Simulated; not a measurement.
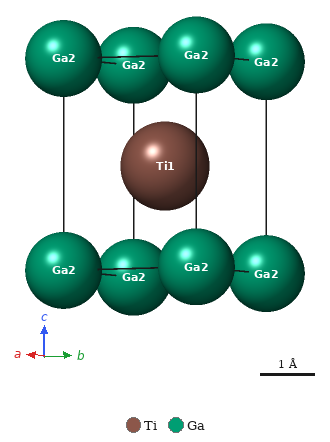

Fig. 1: The input geometry (spheres-only view of the cell of the calculation, seen at an oblique angle; atoms are numbered from 1 in the order of the input).

# TiGa: single-point calculation

- system: TiGa (P4/mmm, 2 atoms in the cell)
- method: DFT, LDA, plane waves, PAW, spin-polarised

The structure derives from a Materials Project entry. It belongs to a series of runs on one base structure; here: start from moments of 0.01 μB, PAW files. Figures and captions count atoms from 1; the log counts them from 0 in places.

**Input**
```yaml
crystal:
  lattice:
    - [2.7959607906, 0.0, 0.0]
    - [0.0, 2.7959607906, 0.0]
    - [0.0, 0.0, 3.95288802]
  atoms:
    - { symbol: Ti, position: [0.5, 0.5, 0.5], spin: 0.01 }
    - { symbol: Ga, position: [0.0, 0.0, 0.0] }
magnetization:
  spin_polarized: true
kpoints:
  mp_grid: { grid: [14, 14, 10] }
scf:
  occupations: { method: fermi_dirac, width: 0.05 }
  lower_state_search: "off"
hamiltonian:
  xc: lda
  pseudopotentials: { kind: paw }
output:
  forces: true
  stress: true
  eigenvalues: true
```

Run on 1 thread of Arm Neoverse V2, 24 GiB of memory available, shared host.

Run as:
```bash
dft run input.yaml --threads 1 --pin off --max-ram 3072MiB --backend cpu --events-out ev --progress --plain --runs-dir out
```

**What the program printed**
```
Engine: dft, aarch64-unknown-linux-gnu
Pseudopotentials: kind: paw
Pseudopotential: Ti, paw, valence charge 12, recommended cutoff 420 eV (normal), Ti.paw
Pseudopotential: Ga, paw, valence charge 13, recommended cutoff 420 eV (normal), Ga.paw
Functional definition: SPW92
  exchange = slater_x
  correlation = pw_c
Crystal: 2 atoms, lattice volume = 30.901 Å³
Basis set: ecut = 420 eV, 609 PW (Γ)
Bands: 17, of which v1, the nominal top of the filled ones, is band 13 counted from 1 (12 counted from 0)
Symmetry: 16 space group operations
Space group: P4/mmm (ITA 123), of the structure as read, at distance tolerance 3.1e-5 Å
Magnetic group: BNS 123.339 (UNI 999), of the structure as read, at distance tolerance 3.1e-5 Å
k-points: 216 of 1960
Non-local potential: Ti, projectors of the file, l = 0: 3, l = 1: 2, l = 2: 3, l = 3: 1
Non-local potential: Ga, projectors of the file, l = 0: 2, l = 1: 2, l = 2: 3, l = 3: 1
PAW form: soft (Blöchl's): semilocal exchange-correlation on the pseudo side does not see the compensation charge
PAW frozen core: Ti, regenerated for the run's functional, and the local potential with it (the file was generated under x = pbe(κ = 0.804, μ = 0.2195149727645171), c = pbe(β = 0.06672455060314922))
PAW frozen core: Ga, regenerated for the run's functional, and the local potential with it (the file was generated under x = pbe(κ = 0.804, μ = 0.2195149727645171), c = pbe(β = 0.06672455060314922))
PAW one-centre angular grid: Ti, 590 points (default); XC on 64 Gauss nodes
PAW one-centre angular grid: Ga, 590 points (default); XC on 64 Gauss nodes
Initial density: superposition of atomic densities (chi_scale 0.1, normalization cell)
Starting moments: Σ|m| = 0.01 μB on 1 of 2 sites
Initial wavefunctions: pseudopotential atomic-orbital guess
Functional: x = slater, c = lda
iter 1 solved again at ethr=3.04e-3 eV; its pass at ethr=3.10e-3 eV (dr2=7.60e-1 eV) is discarded
SCF iter   1: F=—  HF=-6158.653995 eV  |F-HF|=—  |Δ(HF+E_count)|=         —  Δρ=2.45e-2 (↑2.45e-2 ↓2.42e-2)  dr2=7.61e-1  dr2_m=3.51e-5  M=0.004 μB ∫|m|=0.004 μB  β_m=0.30  ethr=3.04e-3  ⟨swp⟩=1.0  Hψ=41314  notcnv=0
preconditioner: auto → none  [metal: Δε(μ)=0.003 eV  Ē_g=11.658 eV  σ=0.050 eV  W_gap=0.02  n_scr=6 (ndim 8)  ℏωp=27.5 eV  f_vac=0.000  D(μ)=1.35/eV (n_scr^D=14)  sad-step TF]
SCF iter   2: F=—  HF=-6158.495566 eV  |F-HF|=—  |Δ(HF+E_count)|=   1.58e-1  Δρ=1.69e-2 (↑1.69e-2 ↓1.67e-2)  dr2=3.96e-1  dr2_m=1.94e-5  M=0.003 μB ∫|m|=0.004 μB  β_m=0.30  ethr=3.04e-3  ⟨swp⟩=2.5  Hψ=10878  notcnv=0
SCF iter   3: F=—  HF=-6158.356662 eV  |F-HF|=—  |Δ(HF+E_count)|=   1.39e-1  Δρ=4.34e-3 (↑4.34e-3 ↓4.27e-3)  dr2=1.59e-2  dr2_m=1.08e-5  M=0.003 μB ∫|m|=0.003 μB  β_m=0.30  ethr=1.58e-3  ⟨swp⟩=3.0  Hψ=14296  notcnv=0
SCF iter   4: F=—  HF=-6158.348414 eV  |F-HF|=—  |Δ(HF+E_count)|=   8.25e-3  Δρ=2.25e-3 (↑2.17e-3 ↓2.25e-3)  dr2=2.84e-3  dr2_m=6.61e-6  M=0.003 μB ∫|m|=0.003 μB  β_m=0.30  ethr=6.37e-5  ⟨swp⟩=2.0  Hψ=15170  notcnv=0  defer=8
SCF iter   5: F=—  HF=-6158.347707 eV  |F-HF|=—  |Δ(HF+E_count)|=   7.07e-4  Δρ=1.03e-3 (↑1.02e-3 ↓1.03e-3)  dr2=6.62e-4  dr2_m=4.26e-6  M=0.002 μB ∫|m|=0.002 μB  β_m=0.30  ethr=1.14e-5  ⟨swp⟩=2.0  Hψ=12960  notcnv=0  defer=8
SCF iter   6: F=—  HF=-6158.348166 eV  |F-HF|=—  |Δ(HF+E_count)|=   4.59e-4  Δρ=3.57e-4 (↑3.43e-4 ↓3.57e-4)  dr2=4.37e-5  dr2_m=2.79e-6  M=0.002 μB ∫|m|=0.002 μB  β_m=0.30  ethr=2.65e-6  ⟨swp⟩=2.0  Hψ=13908  notcnv=0  defer=8
SCF iter   7: F=—  HF=-6158.348209 eV  |F-HF|=—  |Δ(HF+E_count)|=   4.27e-5  Δρ=3.11e-4 (↑3.11e-4 ↓3.00e-4)  dr2=4.00e-5  dr2_m=1.85e-6  M=0.002 μB ∫|m|=0.002 μB  β_m=0.30  ethr=1.75e-7  ⟨swp⟩=2.0  Hψ=9554  notcnv=0  defer=8
SCF iter   8: F=—  HF=-6158.348262 eV  |F-HF|=—  |Δ(HF+E_count)|=   5.32e-5  Δρ=1.10e-4 (↑1.10e-4 ↓1.06e-4)  dr2=3.00e-6  dr2_m=1.24e-6  M=0.001 μB ∫|m|=0.002 μB  β_m=0.30  ethr=1.60e-7  ⟨swp⟩=2.0  Hψ=9932  notcnv=0  defer=8
Mixer restart at iter 8: flushing history
spin-set hold released at iteration 8 (site moments contracting): the magnetisation degrees of freedom join the quasi-Newton model from the next iteration; the mixer history was flushed
SCF iter   9: F=—  HF=-6158.348261 eV  |F-HF|=—  |Δ(HF+E_count)|=   6.78e-7  Δρ=8.50e-5 (↑8.03e-5 ↓8.50e-5)  dr2=1.56e-6  dr2_m=8.44e-7  M=0.001 μB ∫|m|=0.001 μB  β_m=0.62  ethr=1.20e-8  ⟨swp⟩=1.0  Hψ=7353  notcnv=0  defer=8
SCF iter  10: F=—  HF=-6158.348261 eV  |F-HF|=—  |Δ(HF+E_count)|=   1.60e-7  Δρ=4.87e-5 (↑4.87e-5 ↓1.29e-5)  dr2=1.57e-6  dr2_m=1.40e-7  M=0.001 μB ∫|m|=0.001 μB  β_m=0.51  ethr=6.26e-9  ⟨swp⟩=2.0  Hψ=8871  notcnv=0  defer=8
SCF iter  11: F=—  HF=-6158.348261 eV  |F-HF|=—  |Δ(HF+E_count)|=   2.95e-7  Δρ=2.52e-5 (↑1.31e-5 ↓2.52e-5)  dr2=1.21e-7  dr2_m=9.63e-8  M=0.001 μB ∫|m|=0.001 μB  β_m=0.58  ethr=6.26e-9  ⟨swp⟩=2.1  Hψ=9097  notcnv=0  defer=8
iter 12 did not close the SCF: its close was put off for a magnetic moment that had not settled (scf_convergence_deferred on its scf_iter line)
SCF iter  12: F=-6158.348261 eV  HF=-6158.348261 eV  |F-HF|=2.18e-8  |Δ(HF+E_count)|=   3.66e-8  Δρ=1.33e-5 (↑1.33e-5 ↓1.01e-5)  dr2=1.65e-8  dr2_m=3.70e-8  M=0.000 μB ∫|m|=0.000 μB  β_m=0.63  ethr=4.00e-10  ⟨swp⟩=4.5  Hψ=25517  notcnv=0
iter 13 did not close the SCF: its close was put off for a magnetic moment that had not settled (scf_convergence_deferred on its scf_iter line)
SCF iter  13: F=-6158.348261 eV  HF=-6158.348261 eV  |F-HF|=3.51e-10  |Δ(HF+E_count)|=   2.35e-8  Δρ=2.92e-6 (↑2.92e-6 ↓2.42e-6)  dr2=1.03e-9  dr2_m=1.79e-9  M=0.000 μB ∫|m|=0.000 μB  β_m=0.62  ethr=6.61e-11  ⟨swp⟩=2.0  Hψ=23231  notcnv=0
iter 14 did not close the SCF: its close was put off for a magnetic moment that had not settled (scf_convergence_deferred on its scf_iter line)
SCF iter  14: F=-6158.348261 eV  HF=-6158.348261 eV  |F-HF|=8.46e-11  |Δ(HF+E_count)|=   1.92e-9  Δρ=6.44e-7 (↑6.44e-7 ↓5.95e-7)  dr2=3.70e-11  dr2_m=9.59e-11  M=0.000 μB ∫|m|=0.000 μB  β_m=0.66  ethr=4.11e-12  ⟨swp⟩=1.0  Hψ=21766  notcnv=0
SCF iter  15: F=-6158.348261 eV  HF=-6158.348261 eV  |F-HF|=1.46e-11  |Δ(HF+E_count)|=  1.67e-10  Δρ=2.25e-7 (↑2.25e-7 ↓2.18e-7)  dr2=1.94e-12  dr2_m=1.29e-11  M=0.000 μB ∫|m|=0.000 μB  ethr=1.00e-12  ⟨swp⟩=1.0  Hψ=17523  notcnv=0
the search or the solves at the SCF's close seem to have found levels that the self-consistency loop had missed (the run counts 1). By its estimate they hold under 1e-12 electrons; where the run keeps them, the occupations were computed again with them
WARN: the starting moments were not kept: the SCF closed with an absolute magnetisation of 8.9e-6 μB, where they sum to 0.01 μB in size (1 site). That is at most 0.1 of that sum. Measured as dr2_m measures the in/out step, that magnetisation stands 2.7e-11 eV from none, at or under the dr2_threshold of 1.0e-7 eV: it is no larger than a step whose dr2_m would equal this threshold. The system may hold no moment; this SCF shows only that its start led to no more than that. To try another start: raise the starting moments (crystal.atoms[].spin, magnetization.per_species, magnetization.initial_magnetization, or on a non-collinear deck that types none of these the spinor_matrix: blocks that start its atoms; where the total moment is fixed, keep their sum and leave initial_magnetization as it is; typed ones take the place of any that the run laid by itself, positive ones on a crystal's lanthanoids without a Hubbard term where scf.initial_density.shell_occupations: [] is typed) or, if the notice of its spin-set hold's release reads "site moments contracting" or "site moments show no strong build", lengthen the hold (scf.mixing.spin_hold: { on: { confirm: 4 } }). Each may lead to a state that holds a moment. A second SCF, from the converged charge density, with the starting moments and any scf.initial_density.shell_occupations laid on it anew, would have followed, and was not run: the deck does not ask for one (magnetization.retry_lost_moments is false, the default). To let it run, set magnetization.retry_lost_moments: true and run the deck again, where that key's refused combinations let it; where memory then withholds it, that run's warning says so.
SCF 1 converged in 15 iterations: F = -6158.348261 eV  dr2 = 1.94e-12
  greatest PAW one-centre occupation: 0.999 electrons in one spin orbital (limit 2), on the Ti atom at site 0 (counted from 0), in its partial waves of l = 0
```

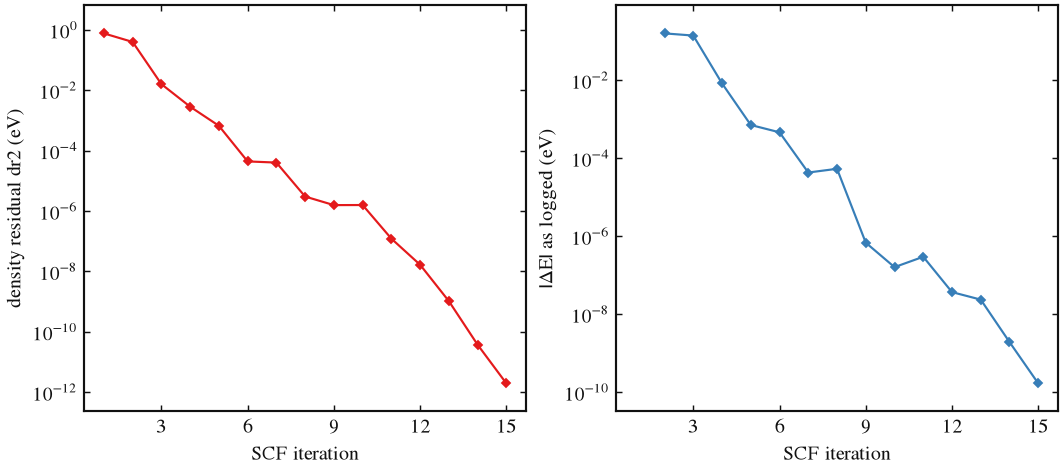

Fig. 2: Convergence of the self-consistent field: density residual dr2 and size of the energy change against the SCF iteration. The residual falls almost steadily, with no more than small rises.

```
SCF converged after 15 iterations
Magnetization: 0.0000 μB (12.5000 up, 12.5000 down)
Absolute magnetization: 0.0000 μB (∫|ρ↑−ρ↓|, with the PAW one-centre terms)
Spin contamination: 0.0000 ħ² per cell (⟨S²⟩ above its minimum at these occupations)
Per-site moments (μB) at R_I (Å): [(6.713951014305972e-6, 1.1531591731583248), (-2.805903411248326e-7, 1.1531591731583248)]
Free energy (F): -6158.348261 eV
Harris-Foulkes:  -6158.348261 eV  (|F-HF|=1.46e-11)
Internal energy: -6158.334879 eV  (E = F + TS)
E sigma→0 (E₀):  -6158.341570 eV
Entropy (-TS):   -0.013382 eV (-6.691 meV/atom)
Fermi energy:    13.471738 eV
--- Per-component energies (eV) ---
  E_band       = -140.368954
  E_kinetic    = 391.043536
  E_local      = -2396.821929  (includes V_loc(G=0)·N_el)
  E_nonlocal   = 437.418378
  E_hartree    = 1096.629667
  E_xc         = -167.236000
  E_vxc        = -182.508878  (∫ρ·V_xc dr)
  E_paw        = -2910.238444  (= ΣΔE_a)
  E_vpaw       = -582.759397  (= ΣTr[D̂ρ^β])
  E_aug_tail   = -0.000007  (compensation charges beyond the density's cutoff)
  E_ewald      = -2611.184511
  E_core_change = 2.054430  (= ΣΔE_core)
  E_smearing   = -0.013382  (= −TS)
  E_closure    = -0.000000  (closes the sum)
  Σ components = -6158.348261   (vs F -6158.348261, Δ=0.00e0)
--- Forces (eV/Å), atoms counted from 1 ---
  atom   1  Ti     0.00000000    -0.00000000    -0.00000000
  atom   2  Ga    -0.00000000     0.00000000     0.00000000
  max |Σ_I F_I| component: 4.55e-29 eV/Å
--- Stress (GPa, compression-positive) ---
       -6.844370       0.000000       0.000000
        0.000000      -6.844370       0.000000
        0.000000       0.000000      -7.163966
  P = ⅓ Tr σ = -6.9509 GPa (-69.509 kbar)
--- Band table (eV; the first three rows and the last of 432) ---
  k-point 0 ↑: bands = ["-42.6713", "-19.3893", "-18.9093", "-18.9093", "-1.4526", "-1.2666", "-1.0824", "-1.0824", "-1.0420", "3.1696", "11.7789", "12.5532", "13.0434", "15.6493", "15.6493", "16.6645", "20.1117"]
  k-point 1 ↑: bands = ["-42.6712", "-19.3919", "-18.9093", "-18.9093", "-1.4521", "-1.2636", "-1.0818", "-1.0818", "-1.0419", "3.2643", "11.2382", "12.5582", "13.3055", "15.5818", "15.5818", "16.6644", "20.5644"]
  k-point 2 ↑: bands = ["-42.6710", "-19.3986", "-18.9092", "-18.9092", "-1.4508", "-1.2557", "-1.0801", "-1.0801", "-1.0417", "3.5369", "10.2182", "12.5715", "13.6335", "15.4171", "15.4171", "16.6640", "21.7653"]
  k-point 215 ↓: bands = ["-42.5362", "-19.3675", "-19.3675", "-19.2785", "-1.3656", "-1.2216", "-1.2216", "-1.0041", "-0.8965", "10.5543", "10.7367", "10.7367", "12.9294", "15.5524", "17.7066", "17.9974", "18.5011"]
```

**Results in brief**

- outcome: converged
- space group (tolerance 0.01 Å): P4/mmm (123)
- electrons treated: 25
- free energy: −6158.3483 eV
- Fermi energy: 13.472 eV
- net moment of the cell: 0.00 μB
- integrated absolute moment: 0.00 μB
- pressure: −6.95 GPa
- largest force (length of the vector): under 0.001 eV/Å
- wall time: 20 s
- peak memory: 0.45 GiB

**Remarks**

Settings chosen away from the usual ones: start from moments of 0.01 muB, PAW files. These settings are looser than, or depart from, a standard set-up, so the numbers are not reference values for this system. Warnings of the run: some starting moments were not kept.
